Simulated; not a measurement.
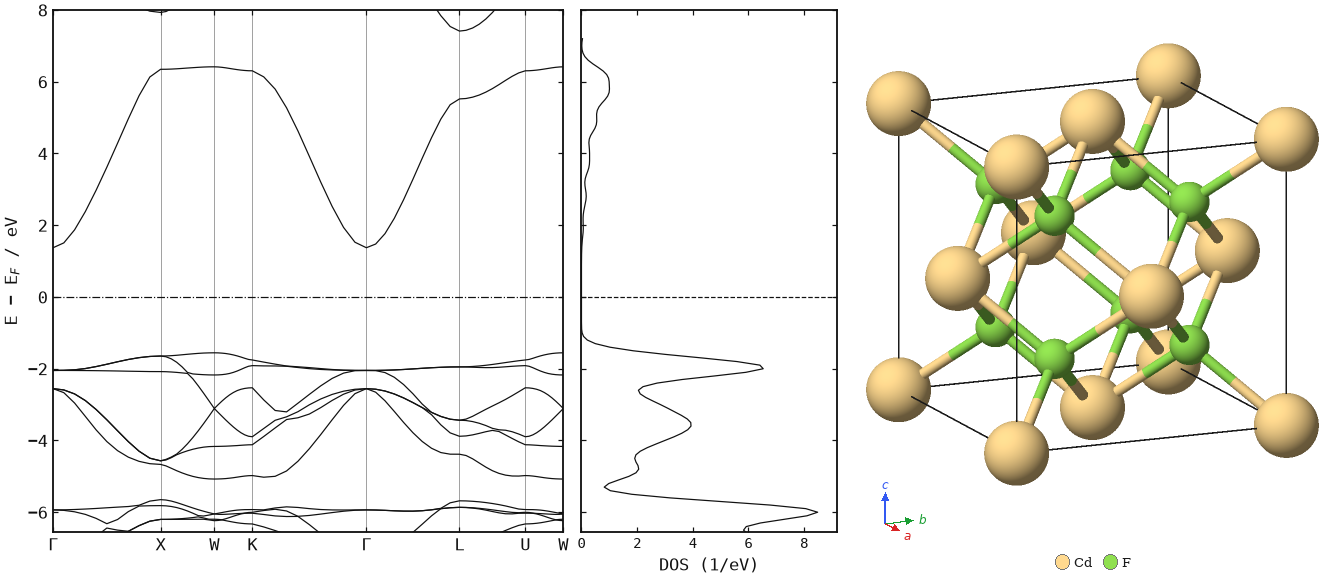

Write a caption that states what the plot shows.

Band structure and density of states of fluorite-type CdF₂, space group Fm-3m (No. 225), 3 atoms in the primitive cell (cubic a = 5.388 Å), beside the structure. Computed with an electronic-structure code: PBEsol, all-electron LAPW, inner shells corrected to Dirac's equation, no spin polarisation, no spin-orbit coupling, 9×9×9 k mesh, Fermi-Dirac smearing of 0.05 eV. Energies are counted from the Fermi level. The path runs straight from each named point to the next. The DOS curve is built from the levels of the k mesh with Gaussians 0.55 eV wide, which also blur the band edges; ripples of that width can come from the mesh.

The material is gapped. The gap along this path is 2.93 eV and indirect, from the valence-band top at W to the conduction-band bottom at Γ; the smallest direct gap is 3.42 eV, at Γ. At X the top valence band lies only 0.09 eV lower. The top valence level at W is a single band, not degenerate (spin aside). The top valence band spans 0.5 eV and the lowest conduction band 5.0 eV. The direct gaps are 7.47 eV at L, 7.97 eV at W and 8.06 eV at U.

LDA, GGA and most meta-GGA functionals understate gaps.

Time and hardware: the PBEsol band structure behind this (3 atoms in its input) took 8.8 s of wall time on 2 threads of Intel Xeon Platinum 8259CL (Skylake/Cascade Lake), with a peak memory of 0.4 GiB. Launch command: `dft run input.yaml --threads 2 --pin off --max-ram 8192MiB --backend cpu --events-out ev --progress --plain --runs-dir out`. The host was shared, and the program was a development build.
